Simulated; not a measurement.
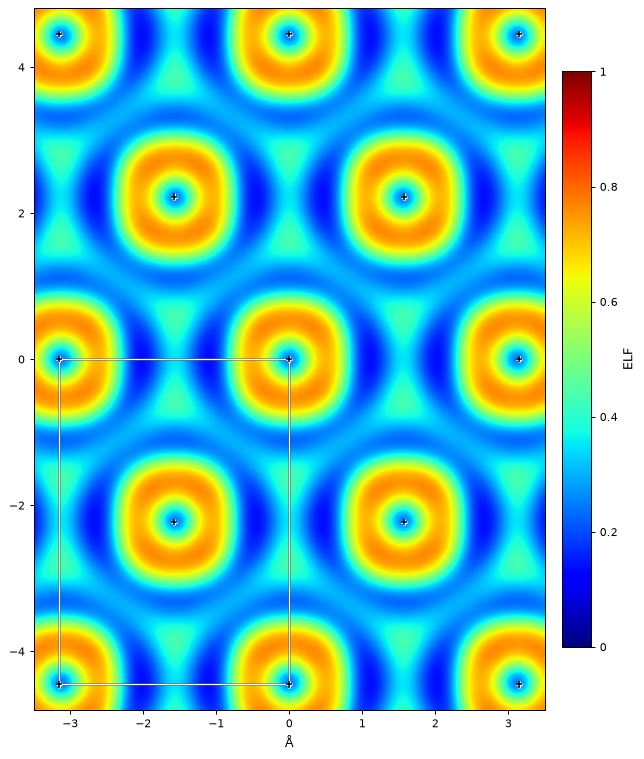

The electron localisation function on a plane through atoms (crosses mark nuclei in the plane).

These are results of DFT PBE, scalar-relativistic, plane waves, PAW, not measurements.

Candidates:
A. Mo, a = 3.15 Å, b = 3.15 Å, c = 3.15 Å, α = 90.00°, β = 90.00°, γ = 90.00°. Space group Im-3m; computed pressure about 3 GPa in this cell; computed without spin polarisation.
B. AlAs, a = 5.73 Å, b = 5.73 Å, c = 5.73 Å, α = 90.00°, β = 90.00°, γ = 90.00°. Space group F-43m.
C. InSb, a = 6.63 Å, b = 6.63 Å, c = 6.63 Å, α = 90.00°, β = 90.00°, γ = 90.00°. Space group F-43m; a cell that goes back to a database of computed crystals (as listed there, or changed since), not necessarily the ambient phase.

Which candidate gave the map?

Candidate A: Mo on the (011) plane of the conventional cell, which holds Mo. Mo–Mo (2.73 Å): the ELF is about 0.30 at the midpoint; no shared electron pair shows on this line.

Run times: 3 timed runs behind this (PBE cell relaxation) took 9 to 31 s of wall time each, on one thread of Arm Neoverse V1 or Intel Xeon Platinum 8488C (Sapphire Rapids). The hosts were shared, so the times are rough. The program was a development build.
